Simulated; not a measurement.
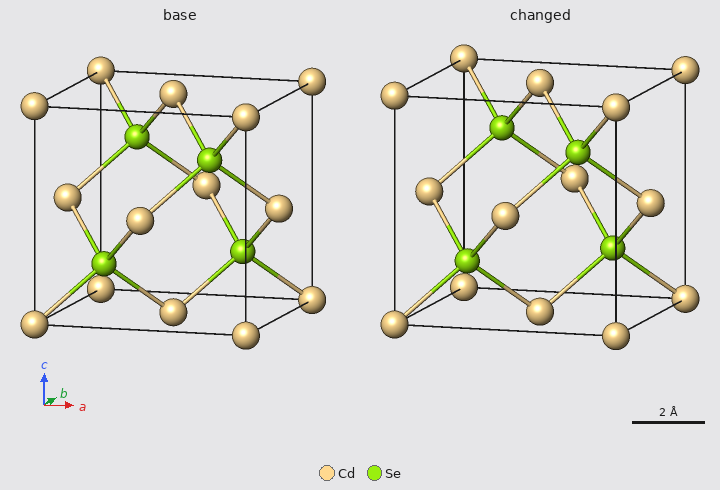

Left: a symmetric starting cell of CdSe (made from another compound by putting Se in place of Te). Right: the same structure after one change, at the same scale. A ball-and-stick model of the conventional cell (4 times the calculation's cell), seen slightly off an axis. Lengths and directions refer to the drawn axes.

Theory: DFT PBE, scalar-relativistic, plane waves, PAW. Settings: plane-wave cutoff 420 eV; k-point mesh 10 × 10 × 10; occupations gaussian; smearing width 0.01 eV; no spin polarisation.

What distinguishes the right structure from the left one?

Answer. All lengths are scaled by +4.8 % (volume +15.1 %), the atoms keeping their fractional coordinates. No relaxation follows. The starting cell wasn't computed here and needn't be at equilibrium, so the pressure needn't be due to the change alone.

What does the change do?

Answer. Some distances before and after: Cd–Se 2.669 → 2.797 Å. The space group stays F-43m (No. 216). The pressure is −4.2 GPa (not all of it need come from the change, since the unchanged cell can be under pressure at this level too). All forces vanish by symmetry.

Run time: the PBE single point behind this (2 atoms in its input) took 11 s of wall time on one thread (processor not recorded). The command was `dft run input.yaml --threads 1 --pin off --max-ram 1331MiB --backend cpu --events-out ev --progress --plain --runs-dir out`. The program was a development build.
